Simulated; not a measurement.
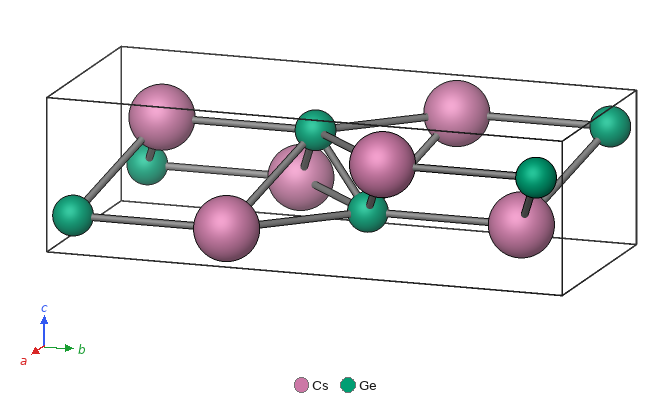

This ball-and-stick model is shown slightly off an axis. The outline marks the conventional unit cell. Cell: a = 5.71 Å, b = 13.91 Å, c = 4.05 Å, α = 90.00°, β = 90.00°, γ = 90.00°.

The structure comes from a structure listed in the Materials Project. Earlier steps of the study may have refined or changed the cell and positions. A calculation with the program used it as input.

### Caption:

Its composition is CsGe. It belongs to space group Cmcm (No. 63) and has a base-centred orthorhombic lattice. In the cell are 4 Cs, 4 Ge, which makes 4 formula units. The neighbours of Ge are seven Cs and two Ge (about 3.8 to 4.1 Å to Cs, 2.5 Å to Ge). With all bonds counted the structure is a three-dimensional framework. Leaving out the bonds to Cs, what remains is Ge chains along [001].

All computed values are from the program, DFT r2SCAN, scalar-relativistic, plane waves, PAW. Settings: an energy cutoff of 500 eV, k-points about 0.16 Å⁻¹ apart, Gaussian smearing of 0.1 eV, no spin polarisation.

### What is the electronic character?

No gap: in this calculation bands cross the Fermi level.

### How charged are the atoms, by the Bader scheme?

Cs +0.67 e; Ge -0.67 e.

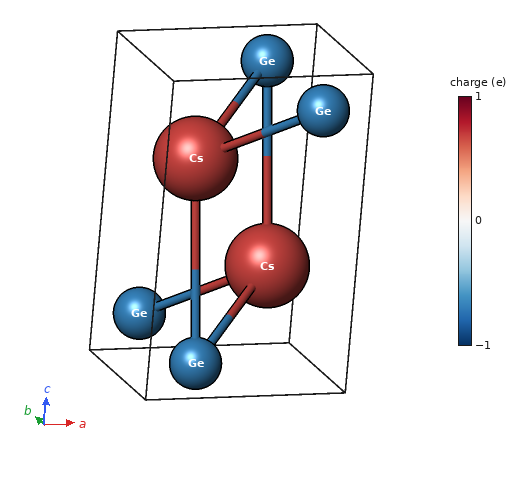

The atoms coloured by those charges. The run's cell of 4 atoms is drawn in a reduced setting, so axes and origin can differ from the first picture.

### Has the structure come to rest?

Yes. All forces vanish to within 0.01 eV/Å. The pressure is 0.0 GPa, close to zero.

Time and hardware: the r2SCAN single point behind this (4 atoms in its input) took 4.1 min on one thread (processor not recorded). The program was a development build.
